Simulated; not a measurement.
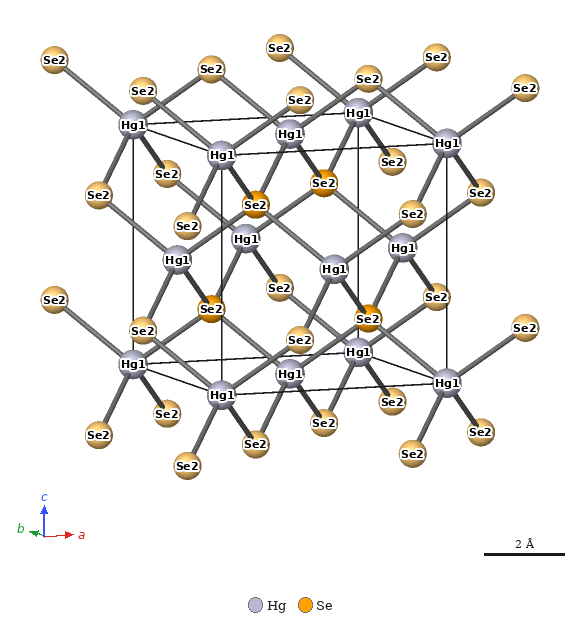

*The input geometry (ball-and-stick view of the cell 4 times as large as that of the calculation, set on its symmetry axes, seen slightly off an axis; neighbours outside the cell are drawn fainter; atoms are numbered from 1 in the order of the input). An atom can appear more than once, as a periodic image.*

## Geometry relaxation of HgSe

System: HgSe (F-43m, 2 atoms in the cell).
Method: DFT, LDA, PAW with the program's default frozen-core files, scalar-relativistic, no spin polarisation.

The structure derives from an entry of the Crystallography Open Database. It belongs to a series of runs on one base structure; here: cell and atoms relaxed, PAW files. Figures and captions count atoms from 1; the log counts them from 0 in places.

Log:
```
Engine: dft, aarch64-unknown-linux-gnu
Pseudopotentials: kind: paw
Pseudopotential: Hg, paw, valence charge 20, recommended cutoff 420 eV (normal), Hg.paw
Pseudopotential: Se, paw, valence charge 16, recommended cutoff 420 eV (normal), Se.paw
Functional definition: SPW92
  exchange = slater_x
  correlation = pw_c
Crystal: 2 atoms, lattice volume = 56.133 Å³
Basis set: ecut = 420 eV, 1067 PW (Γ)
Bands: 22, of which v1, the nominal top of the filled ones, is band 18 counted from 1 (17 counted from 0)
Symmetry: 24 space group operations
Space group: F-43m (ITA 216), of the structure as read, at distance tolerance 3.8e-5 Å
k-points: 29 of 512 (time reversal used)
Non-local potential: Hg, projectors of the file, l = 0: 3, l = 1: 2, l = 2: 2, l = 3: 1
Non-local potential: Se, projectors of the file, l = 0: 2, l = 1: 2, l = 2: 3, l = 3: 1
PAW form: soft (Blöchl's): semilocal exchange-correlation on the pseudo side does not see the compensation charge
PAW frozen core: Hg, regenerated for the run's functional, and the local potential with it (the file was generated under x = pbe(κ = 0.804, μ = 0.2195149727645171), c = pbe(β = 0.06672455060314922))
PAW frozen core: Se, regenerated for the run's functional, and the local potential with it (the file was generated under x = pbe(κ = 0.804, μ = 0.2195149727645171), c = pbe(β = 0.06672455060314922))
PAW one-centre angular grid: Hg, 590 points (default); XC on 64 Gauss nodes
PAW one-centre angular grid: Se, 590 points (default); XC on 64 Gauss nodes
Initial density: superposition of atomic densities (neutral atoms: chi_scale 0, normalization atom), corrected by the library's trained network
Initial wavefunctions: pseudopotential atomic-orbital guess
Functional: x = slater, c = lda
SCF iter   1: F=—  HF=-18906.059916 eV  |F-HF|=—  |Δ(HF+E_count)|=         —  Δρ=4.94e-3  dr2=1.19e-2  ethr=1.77e-3  ⟨swp⟩=6.0  Hψ=2795  notcnv=0
preconditioner: auto → none  [insulator: Δε(μ)=0.496 eV  Ē_g=11.171 eV  σ=0.020 eV  W_gap=0.67  n_scr=14 (ndim 8)  ℏωp=21.0 eV  f_vac=0.193  D(μ)=0.13/eV (n_scr^D=0)  ε∞_Penn≈4.5]
SCF iter   2: F=—  HF=-18906.057391 eV  |F-HF|=—  |Δ(HF+E_count)|=   2.52e-3  Δρ=2.27e-3  dr2=1.12e-3  ethr=3.30e-5  ⟨swp⟩=2.1  Hψ=1242  notcnv=0
SCF iter   3: F=—  HF=-18906.057258 eV  |F-HF|=—  |Δ(HF+E_count)|=   1.33e-4  Δρ=8.26e-4  dr2=1.75e-4  ethr=3.11e-6  ⟨swp⟩=1.7  Hψ=911  notcnv=0
SCF iter   4: F=—  HF=-18906.057242 eV  |F-HF|=—  |Δ(HF+E_count)|=   1.61e-5  Δρ=9.93e-5  dr2=6.95e-6  ethr=4.86e-7  ⟨swp⟩=2.1  Hψ=907  notcnv=0
SCF iter   5: F=—  HF=-18906.057231 eV  |F-HF|=—  |Δ(HF+E_count)|=   1.10e-5  Δρ=2.29e-5  dr2=3.04e-7  ethr=1.93e-8  ⟨swp⟩=2.9  Hψ=1110  notcnv=0
SCF iter   6: F=-18906.057231 eV  HF=-18906.057231 eV  |F-HF|=4.06e-9  |Δ(HF+E_count)|=   5.15e-8  Δρ=6.91e-6  dr2=1.47e-8  ethr=2.78e-10  ⟨swp⟩=7.3  Hψ=3648  notcnv=0
SCF 1 converged in 6 iterations: F = -18906.057231 eV  dr2 = 1.47e-8
  greatest PAW one-centre occupation: 1.000 electrons in one spin orbital (limit 2), on the Hg atom at site 0 (counted from 0), in its partial waves of l = 0
relax step   1: F+E_penalty+E_count = -18906.05723072 eV  Δ(F+E_penalty+E_count) = +0.000e0 eV  max|allowed force component| = 9.252e-17 eV/Å  Δτ_max = 0.0000 Å  P = -0.409 GPa  Ω = 56.133 Å³  (6 SCF iters, dr2 threshold 1.00e-7 eV, accepted)
Crystal: 2 atoms, lattice volume = 55.580 Å³
Initial density: handed on by an earlier stage of this run
Initial wavefunctions: those handed on with the density
iter 1 solved again at ethr=8.90e-8 eV; its pass at ethr=3.10e-3 eV (dr2=3.20e-5 eV) is discarded
SCF iter   1: F=—  HF=-18906.057789 eV  |F-HF|=—  |Δ(HF+E_count)|=         —  Δρ=2.59e-4  dr2=2.87e-5  ethr=8.90e-8  ⟨swp⟩=3.1  Hψ=3581  notcnv=0
preconditioner: auto → none  [insulator: Δε(μ)=0.523 eV  Ē_g=11.250 eV  σ=0.020 eV  W_gap=0.67  n_scr=14 (ndim 8)  ℏωp=21.1 eV  f_vac=0.181  D(μ)=0.13/eV (n_scr^D=0)  ε∞_Penn≈4.5]
SCF iter   2: F=—  HF=-18906.057781 eV  |F-HF|=—  |Δ(HF+E_count)|=   8.30e-6  Δρ=1.05e-4  dr2=5.06e-6  ethr=7.96e-8  ⟨swp⟩=2.0  Hψ=871  notcnv=0
SCF iter   3: F=—  HF=-18906.057779 eV  |F-HF|=—  |Δ(HF+E_count)|=   1.46e-6  Δρ=5.09e-5  dr2=1.02e-6  ethr=1.41e-8  ⟨swp⟩=2.0  Hψ=877  notcnv=0
SCF iter   4: F=-18906.057779 eV  HF=-18906.057779 eV  |F-HF|=6.18e-10  |Δ(HF+E_count)|=   3.06e-7  Δρ=3.99e-6  dr2=3.91e-9  ethr=5.56e-10  ⟨swp⟩=6.0  Hψ=4098  notcnv=0
SCF 2 converged in 4 iterations: F = -18906.057779 eV  dr2 = 3.91e-9
relax step   2: F+E_penalty+E_count = -18906.05777901 eV  Δ(F+E_penalty+E_count) = -5.483e-4 eV  max|allowed force component| = 3.643e-17 eV/Å  Δτ_max = 0.0000 Å  P = +0.158 GPa  Ω = 55.580 Å³  energy of the carried Pulay correction = +1.046e-4 eV  (4 SCF iters, dr2 threshold 2.00e-7 eV, accepted)
Crystal: 2 atoms, lattice volume = 55.733 Å³
iter 1 solved again at ethr=7.01e-9 eV; its pass at ethr=3.10e-3 eV (dr2=2.52e-6 eV) is discarded
SCF iter   1: F=—  HF=-18906.057825 eV  |F-HF|=—  |Δ(HF+E_count)|=         —  Δρ=7.21e-5  dr2=2.31e-6  ethr=7.01e-9  ⟨swp⟩=3.0  Hψ=3498  notcnv=0
preconditioner: auto → none  [insulator: Δε(μ)=0.521 eV  Ē_g=11.238 eV  σ=0.020 eV  W_gap=0.67  n_scr=14 (ndim 8)  ℏωp=21.1 eV  f_vac=0.182  D(μ)=0.13/eV (n_scr^D=0)  ε∞_Penn≈4.5]
SCF iter   2: F=—  HF=-18906.057824 eV  |F-HF|=—  |Δ(HF+E_count)|=   6.78e-7  Δρ=2.91e-5  dr2=4.06e-7  ethr=6.41e-9  ⟨swp⟩=2.0  Hψ=871  notcnv=0
SCF iter   3: F=—  HF=-18906.057824 eV  |F-HF|=—  |Δ(HF+E_count)|=   1.19e-7  Δρ=1.40e-5  dr2=8.26e-8  ethr=1.13e-9  ⟨swp⟩=2.0  Hψ=880  notcnv=0
SCF iter   4: F=-18906.057824 eV  HF=-18906.057824 eV  |F-HF|=2.18e-11  |Δ(HF+E_count)|=   2.62e-8  Δρ=1.18e-6  dr2=3.47e-10  ethr=1.72e-10  ⟨swp⟩=7.0  Hψ=3579  notcnv=0
SCF 3 converged in 4 iterations: F = -18906.057824 eV  dr2 = 3.47e-10
relax step   3: F+E_penalty+E_count = -18906.05782380 eV  Δ(F+E_penalty+E_count) = -4.479e-5 eV  max|allowed force component| = 3.296e-17 eV/Å  Δτ_max = 0.0000 Å  P = -0.002 GPa  Ω = 55.733 Å³  energy of the carried Pulay correction = +7.563e-5 eV  (4 SCF iters, dr2 threshold 6.21e-8 eV, accepted)
Initial wavefunctions: pseudopotential atomic-orbital guess (no wavefunctions were taken with the density)
iter 1 solved again at ethr=9.06e-8 eV; its pass at ethr=3.10e-3 eV (dr2=3.26e-5 eV) is discarded
SCF iter   1: F=—  HF=-18906.057746 eV  |F-HF|=—  |Δ(HF+E_count)|=         —  Δρ=1.27e-5  dr2=1.39e-8  ethr=9.06e-8  ⟨swp⟩=3.0  Hψ=4461  notcnv=0
preconditioner: auto → none  [insulator: Δε(μ)=0.522 eV  Ē_g=11.237 eV  σ=0.020 eV  W_gap=0.67  n_scr=14 (ndim 8)  ℏωp=21.1 eV  f_vac=0.180  D(μ)=0.13/eV (n_scr^D=0)  ε∞_Penn≈4.5]
SCF iter   2: F=—  HF=-18906.057739 eV  |F-HF|=—  |Δ(HF+E_count)|=   7.04e-6  Δρ=5.95e-6  dr2=3.19e-9  ethr=3.85e-11  ⟨swp⟩=2.5  Hψ=1183  notcnv=0
SCF iter   3: F=—  HF=-18906.057739 eV  |F-HF|=—  |Δ(HF+E_count)|=  9.75e-10  Δρ=1.69e-6  dr2=4.31e-10  ethr=8.87e-12  ⟨swp⟩=2.0  Hψ=811  notcnv=0
SCF iter   4: F=—  HF=-18906.057739 eV  |F-HF|=—  |Δ(HF+E_count)|=  2.18e-11  Δρ=4.09e-7  dr2=4.14e-11  ethr=1.20e-12  ⟨swp⟩=2.0  Hψ=1161  notcnv=0
SCF iter   5: F=-18906.057739 eV  HF=-18906.057739 eV  |F-HF|=7.28e-12  |Δ(HF+E_count)|=  7.28e-12  Δρ=9.50e-8  dr2=1.79e-12  ethr=1.00e-12  ⟨swp⟩=5.2  Hψ=2574  notcnv=0
SCF 4 converged in 5 iterations: F = -18906.057739 eV  dr2 = 1.79e-12
relax step   4: F+E_penalty+E_count = -18906.05773923 eV  Δ(F+E_penalty+E_count) = +8.457e-5 eV  max|allowed force component| = 4.106e-17 eV/Å  Δτ_max = 0.0000 Å  P = -0.002 GPa  Ω = 55.733 Å³  stress off target by 1.70e-3 GPa  SCF on the basis re-selected at this cell (its energy is not comparable with the rows above)  (5 SCF iters)
```

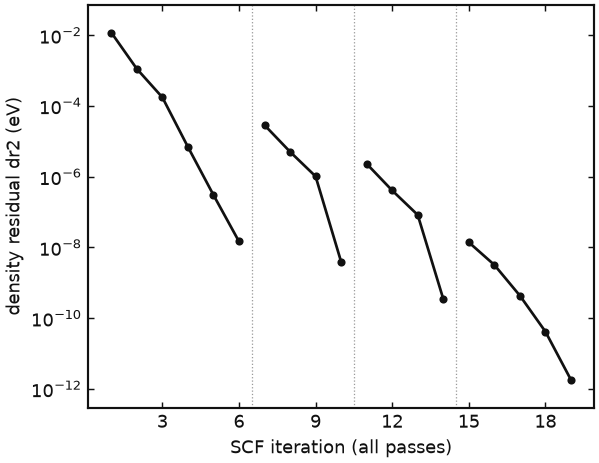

*Convergence of the self-consistent field: density residual dr2 against the SCF iteration. The dotted lines part the SCF passes of the relaxation: geometry steps, rejected trials and re-solves on a re-selected basis.*

The passes take 6, 4, 4 and 5 iterations.

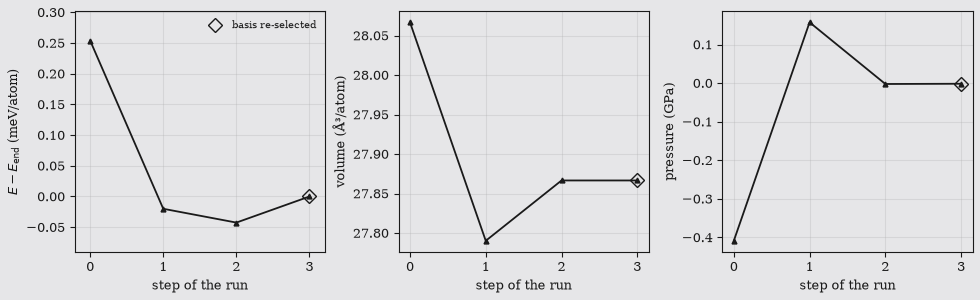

*Progress of the relaxation, step by step (the first geometry is step 0 here and step 1 in the log).*

The atoms keep their places relative to the cell (all moves are under 0.005 Å). The volume changes by −0.7 %, with a = b = c 6.078 → 6.064 Å (−0.2 %). Among the contacts that change: Hg1–Se2 2.632 → 2.626 Å. The space group stays F-43m (No. 216). Over 2 geometry steps the energy falls by 0.3 meV per atom. All forces vanish by symmetry, so only the cell relaxes. The pressure goes from −0.41 to 0.00 GPa. A last SCF at the same geometry on a re-selected plane-wave basis shifts the energy by +0.0 meV per atom. (Atoms are counted from 1 in the order of the input.)

```
basis re-selected at this cell: Δ(F+E_penalty+E_count) = +8.457e-5 eV, ΔP = +0.001 GPa vs the last step (what re-selecting the basis moved, of the pressure what is left beyond the Pulay correction that the steps carried, after the strain that the cell walked since its last selection, with what the two solves' SCF thresholds leave and, on support functions, any second-order correction that the steps lacked; it is no measure of the basis error at this ecutwfc). This SCF's stress stands 1.70e-3 GPa from its target on what of the cell is left free (relax.cell.stress_tol is 5.00e-2 GPa) and its largest allowed force component is 4.11e-17 eV/Å (relax.f_tol is 5.00e-3 eV/Å): within both
SCF converged after 5 iterations
Free energy (F): -18906.057739 eV
Harris-Foulkes:  -18906.057739 eV  (|F-HF|=7.28e-12)
Internal energy: -18906.057588 eV  (E = F + TS)
E sigma→0 (E₀):  -18906.057664 eV
Entropy (-TS):   -0.000151 eV (-0.075 meV/atom)
Fermi energy:    8.700483 eV
--- Per-component energies (eV) ---
  E_band       = -881.413268
  E_kinetic    = 722.871600
  E_local      = -5774.706696  (includes V_loc(G=0)·N_el)
  E_nonlocal   = -508.020236
  E_hartree    = 2635.997367
  E_xc         = -322.149395
  E_vxc        = -359.994477  (∫ρ·V_xc dr)
  E_paw        = -11482.112659  (= ΣΔE_a)
  E_vpaw       = -233.558432  (= ΣTr[D̂ρ^β])
  E_aug_tail   = 0.000257  (compensation charges beyond the density's cutoff)
  E_ewald      = -4180.731282
  E_core_change = 2.793455  (= ΣΔE_core)
  E_smearing   = -0.000151  (= −TS)
  E_closure    = 0.000000  (closes the sum)
  Σ components = -18906.057739   (vs F -18906.057739, Δ=0.00e0)
--- Forces (eV/Å), atoms counted from 1 ---
  atom   1  Hg     0.00000000    -0.00000000    -0.00000000
  atom   2  Se    -0.00000000     0.00000000     0.00000000
  max |Σ_I F_I| component: 2.20e-17 eV/Å
--- Stress (GPa, compression-positive) ---
       -0.001703       0.000000       0.000000
       -0.000000      -0.001703      -0.000000
       -0.000000       0.000000      -0.001703
  P = ⅓ Tr σ = -0.0017 GPa (-0.017 kbar)
--- Band table (eV; the first three rows and the last of 29) ---
  k-point 0: bands = ["-106.0137", "-54.3272", "-54.3272", "-54.3272", "-39.0559", "-39.0559", "-39.0559", "-39.0521", "-39.0521", "-4.9168", "1.4568", "1.4568", "1.4568", "2.2218", "2.2218", "7.5391", "8.6866", "8.6866", "8.6866", "14.0703", "14.0703", "14.0703"]
  k-point 1: bands = ["-106.0137", "-54.3273", "-54.3273", "-54.3273", "-39.0559", "-39.0559", "-39.0559", "-39.0521", "-39.0521", "-4.8481", "1.4812", "1.4881", "1.4881", "2.2191", "2.2191", "6.7131", "8.5225", "8.5225", "9.2081", "13.6870", "14.2912", "14.2912"]
  k-point 2: bands = ["-106.0137", "-54.3275", "-54.3273", "-54.3273", "-39.0560", "-39.0559", "-39.0559", "-39.0521", "-39.0521", "-4.6769", "1.5575", "1.5575", "1.6158", "2.2242", "2.2242", "5.3360", "8.1574", "8.1574", "9.6150", "13.8721", "14.6831", "14.6831"]
  k-point 28: bands = ["-106.0137", "-54.3276", "-54.3275", "-54.3274", "-39.0561", "-39.0560", "-39.0559", "-39.0521", "-39.0521", "-4.2557", "1.7502", "1.8634", "2.1273", "2.1631", "2.8488", "3.2710", "5.8477", "6.1978", "12.2524", "13.6590", "14.6109", "15.9413"]
--- Relaxed structure (3 steps of the walk, 3 accepted, 1 SCFs on fresh bases) ---
  F+E_penalty+E_count = -18906.05773923 eV   max|allowed force component| = 4.106e-17 eV/Å   (the final SCF, on the basis selected at the relaxed cell)
  cell:  # Å, volume = 55.7331 Å³
    - [1.9426105875414435e-33, 3.031756368905294, 3.031756368905294]
    - [3.031756368905294, 4.808757356045213e-33, 3.031756368905294]
    - [3.031756368905294, 3.031756368905294, 3.783313734424975e-33]
  atoms:
    - { symbol: Hg, position: [-9.512672239573074e-34, 9.499469363459856e-34, 9.090180203950119e-34] }
    - { symbol: Se, position: [0.24999999999999997, 0.24999999999999997, 0.24999999999999997] }
```

File v_z.tsv:
```
# z_ang	v_es[eV]	v_tot[eV]
# format = dft-planar-average/11
# xc	lda
# density_cutoff_ev	1680
# datasets	Hg=:simpson_from_first_knot:soft:shift=-2330627	Se=:simpson_from_first_knot:soft:shift=-2261459
# lattice	0.000000000	3.031756369	3.031756369
# lattice	3.031756369	0.000000000	3.031756369
# lattice	3.031756369	3.031756369	0.000000000
# sites	2
# site	80	0.000000000	-0.000000000	-0.000000000
# site	34	1.515878184	1.515878184	1.515878184
0.000000	1.412163e0	-1.064030e1
0.142918	6.360038e-1	-1.167619e1
0.285837	2.159264e-1	-1.222693e1
0.428755	3.100705e-1	-1.214543e1
0.571673	9.164587e-1	-1.145159e1
0.714592	1.939521e0	-1.025160e1
0.857510	3.228167e0	-8.697128e0
1.000429	4.565038e0	-7.003977e0
1.143347	5.712369e0	-5.415605e0
1.286265	6.545948e0	-4.071904e0
1.429184	7.156421e0	-2.904845e0
1.572102	7.712763e0	-1.772414e0
1.715020	8.329108e0	-5.880356e-1
1.857939	9.100116e0	7.229826e-1
2.000857	1.004875e1	2.174068e0
2.143775	1.103398e1	3.614660e0
2.286694	1.180197e1	4.772087e0
2.429612	1.222879e1	5.498108e0
2.572531	1.239095e1	5.845094e0
2.715449	1.235327e1	5.854537e0
2.858367	1.212213e1	5.514020e0
3.001286	1.166496e1	4.783083e0
3.144204	1.086659e1	3.555063e0
3.287122	9.671511e0	1.801112e0
3.430041	8.212753e0	-3.067560e-1
3.572959	6.707967e0	-2.507699e0
3.715878	5.329936e0	-4.585708e0
3.858796	4.152246e0	-6.426634e0
4.001714	3.169754e0	-8.001371e0
4.144633	2.291888e0	-9.375951e0
```

Trajectory as extended XYZ (Å, eV, eV/Å), 4 frames, from step=1 to step=4:
```
2
Lattice="0.0000 3.0390 3.0390 3.0390 0.0000 3.0390 3.0390 3.0390 0.0000" Properties=species:S:1:pos:R:3:forces:R:3 step=1 energy=-18906.05723 pressure_GPa=-0.41
Hg    0.0000    0.0000    0.0000    0.0000   0.0000   0.0000
Se    1.5195    1.5195    1.5195    0.0000   0.0000   0.0000
2
Lattice="0.0000 3.0290 3.0290 3.0290 0.0000 3.0290 3.0290 3.0290 0.0000" Properties=species:S:1:pos:R:3:forces:R:3 step=2 energy=-18906.05778 pressure_GPa=0.16
Hg    0.0000    0.0000    0.0000    0.0000   0.0000   0.0000
Se    1.5145    1.5145    1.5145    0.0000   0.0000   0.0000
2
Lattice="0.0000 3.0318 3.0318 3.0318 0.0000 3.0318 3.0318 3.0318 0.0000" Properties=species:S:1:pos:R:3:forces:R:3 step=3 energy=-18906.05782 pressure_GPa=-0.00
Hg    0.0000    0.0000    0.0000    0.0000   0.0000   0.0000
Se    1.5159    1.5159    1.5159    0.0000   0.0000   0.0000
2
Lattice="0.0000 3.0318 3.0318 3.0318 0.0000 3.0318 3.0318 3.0318 0.0000" Properties=species:S:1:pos:R:3:forces:R:3 step=4 energy=-18906.05774 pressure_GPa=-0.00
Hg    0.0000    0.0000    0.0000    0.0000   0.0000   0.0000
Se    1.5159    1.5159    1.5159    0.0000   0.0000   0.0000
```

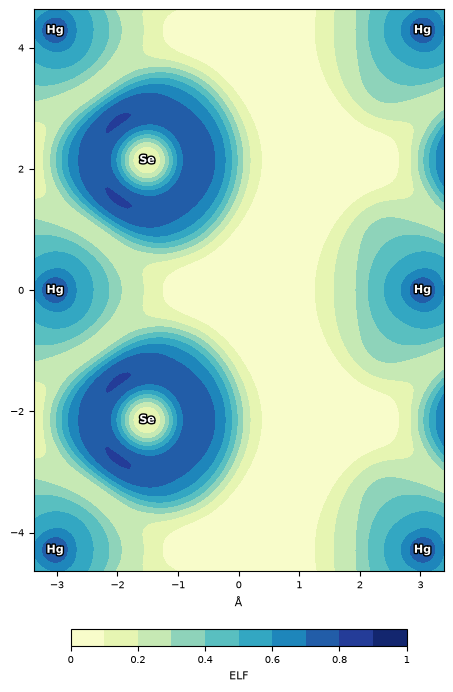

*ELF on the (011) plane of the conventional cell.*

The section cuts through Hg and Se sites. Hg–Se (2.63 Å): the ELF peaks at about 0.80 in the valence shell of Se, 0.8 Å from its nucleus, and drops to about 0.25 between the two atoms. The strong features right at Hg lie inside the PAW spheres (semicore, d or f shells) and say nothing about bonding. The plotted fields are those of the smooth pseudo-waves, so they aren't physical inside the PAW spheres.

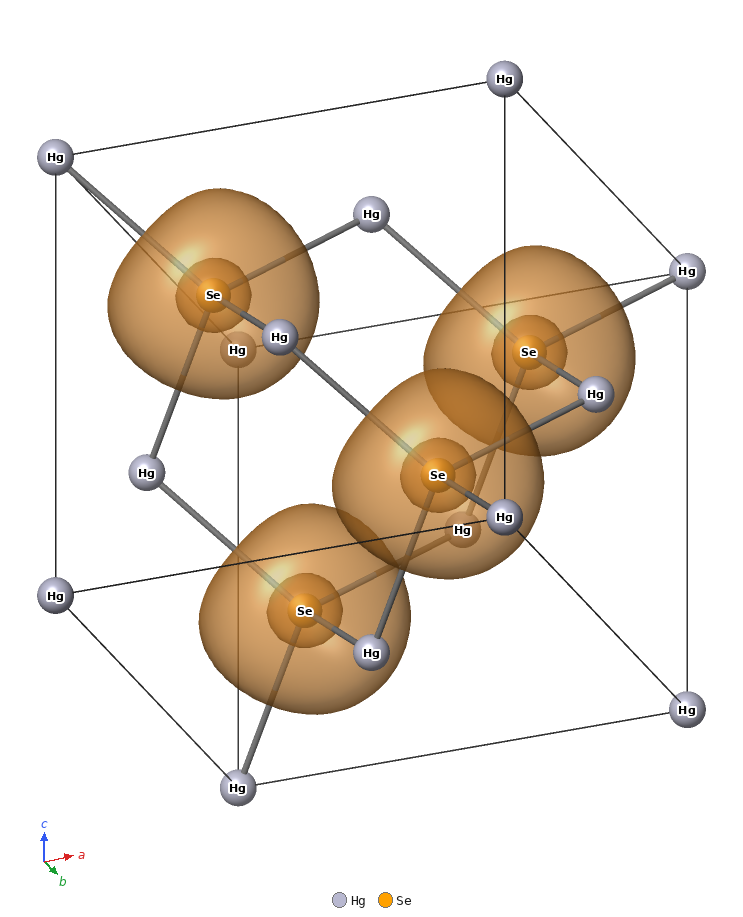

*Isosurface of the ELF at 0.55 (orange), seen at an oblique angle. Core shells and regions of very low density are left out. Sticks mark near contacts. The outline is the cell set on symmetry axes.*

Profiles from the grid: Hg–Se (2.63 Å): the ELF peaks at about 0.80 in the valence shell of Se, 0.8 Å from its nucleus, and drops to about 0.25 between the two atoms.

This output came from the following input.

Input file:
```yaml
crystal:
  lattice:
    - [0.0, 3.039, 3.039]
    - [3.039, 0.0, 3.039]
    - [3.039, 3.039, 0.0]
  atoms:
    - { symbol: Hg, position: [0.0, 0.0, 0.0] }
    - { symbol: Se, position: [0.25, 0.25, 0.25] }
kpoints:
  mp_grid: { grid: [8, 8, 8] }
scf:
  occupations: { method: fermi_dirac, width: 0.02 }
hamiltonian:
  xc: lda
  pseudopotentials: { kind: paw }
output:
  forces: true
  stress: true
  write_density: true
  write_potential: true
  elf: true
  volumetric_format: npy
relax:
  f_tol: 0.005
  max_steps: 50
  cell: {}
```

Command:
```bash
dft run input.yaml --threads 1 --pin off --max-ram 2048MiB --backend cpu --events-out ev --progress --plain --runs-dir out
```

Key numbers:

```tsv
quantity	value
outcome	converged
space group (tolerance 0.01 Å)	F-43m (216)
electrons treated	36
free energy	−18906.0577 eV
Fermi energy	8.700 eV
pressure	0.00 GPa
final volume	55.73 Å³
largest force (length of the vector) at the end	under 0.001 eV/Å
final cell	a = 4.288 Å, b = 4.288 Å, c = 4.288 Å, α = 60.00°, β = 60.00°, γ = 60.00°
hardware	1 thread of Arm Neoverse V1, 112 GiB of memory available, shared host
wall time	13 s
peak memory	0.34 GiB
```

Notes:

Spin–orbit coupling is left out, which matters for Hg.
